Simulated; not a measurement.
Start from this file.

```cif
data_structure
_symmetry_space_group_name_H-M 'P 1'
_symmetry_Int_Tables_number 1
_cell_length_a 6.3274
_cell_length_b 7.1747
_cell_length_c 26.4433
_cell_angle_alpha 90.000
_cell_angle_beta 90.000
_cell_angle_gamma 90.000
_cell_volume 1200.46
loop_
_atom_site_label
_atom_site_type_symbol
_atom_site_symmetry_multiplicity
_atom_site_Wyckoff_symbol
_atom_site_fract_x
_atom_site_fract_y
_atom_site_fract_z
_atom_site_occupancy
O1 O 1 a 0.47325 0.75000 0.58821 1
O2 O 1 a 0.47325 0.25000 0.58821 1
O3 O 1 a 0.04459 0.00000 0.57646 1
O4 O 1 a 0.04459 0.50000 0.57646 1
Hf1 Hf 1 a 0.17856 0.75000 0.55439 1
Hf2 Hf 1 a 0.17856 0.25000 0.55439 1
Hf3 Hf 1 a 0.67856 0.00000 0.55439 1
Hf4 Hf 1 a 0.67856 0.50000 0.55439 1
O5 O 1 a 0.81253 0.75000 0.53233 1
O6 O 1 a 0.81253 0.25000 0.53233 1
O7 O 1 a 0.38387 0.00000 0.52058 1
O8 O 1 a 0.38387 0.50000 0.52058 1
O9 O 1 a 0.15906 0.75121 0.47807 1
O10 O 1 a 0.15168 0.25155 0.47702 1
O11 O 1 a 0.72398 0.00005 0.47176 1
O12 O 1 a 0.72470 0.49843 0.47154 1
Hf5 Hf 1 a 0.86120 0.74801 0.44728 1
Hf6 Hf 1 a 0.85196 0.24704 0.44740 1
Hf7 Hf 1 a 0.34343 0.99885 0.44374 1
Hf8 Hf 1 a 0.34396 0.50197 0.44374 1
O13 O 1 a 0.50220 0.75022 0.41995 1
O14 O 1 a 0.49478 0.24979 0.42117 1
O15 O 1 a 0.04431 0.99373 0.41202 1
O16 O 1 a 0.04564 0.51339 0.41179 1
```

> Before looking at a picture, describe the arrangement of atoms.

Formula: HfO$_{2}$. The cell holds 24 atoms (8 Hf, 16 O), Z = 8. The coordination shell of Hf holds seven O at 2.02 to 2.52 Å. Some metal-metal contacts may not be counted. The contacts within bonding distance build HfO2 layers parallel to (001).

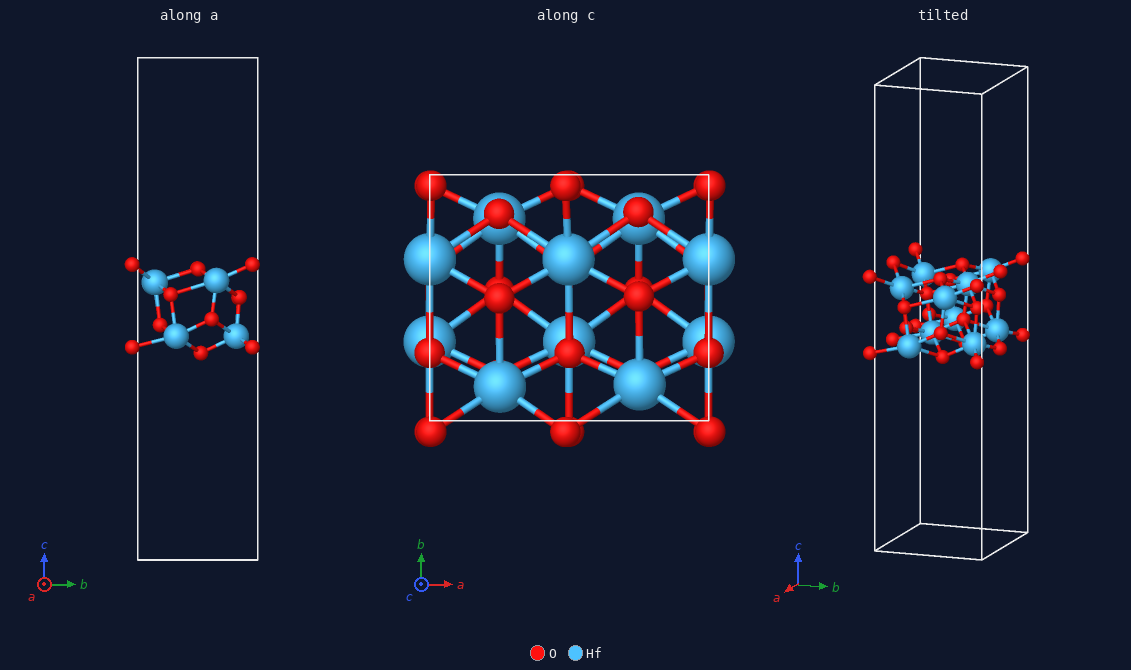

This ball-and-stick model is shown along the a axis, along the c axis and slightly off an axis. The wireframe shows the simulation cell.

Starting structure: a structure based on an entry of the Materials Project, from which, or from its relaxed cell, a slab was cut and an adsorbate added. Earlier steps of the study may have refined or changed the cell and positions. It went into a calculation with the program.

At this level of theory the cell isn't at rest (force components up to 1.6 eV/Å), so its distances can differ from those at equilibrium, the more so the softer the solid.

Timing: the PBE+D3(BJ) single point behind this (24 atoms in its input) needed 19 s on 4 threads of Intel Xeon 6975P-C (Granite Rapids), with a peak memory of 3.2 GiB. Command: `dft run input.yaml --threads 4 --pin off --max-ram 10240MiB --backend cpu --events-out ev --progress --plain --runs-dir out`. The host was shared, so the time is rough. The program was a development build.
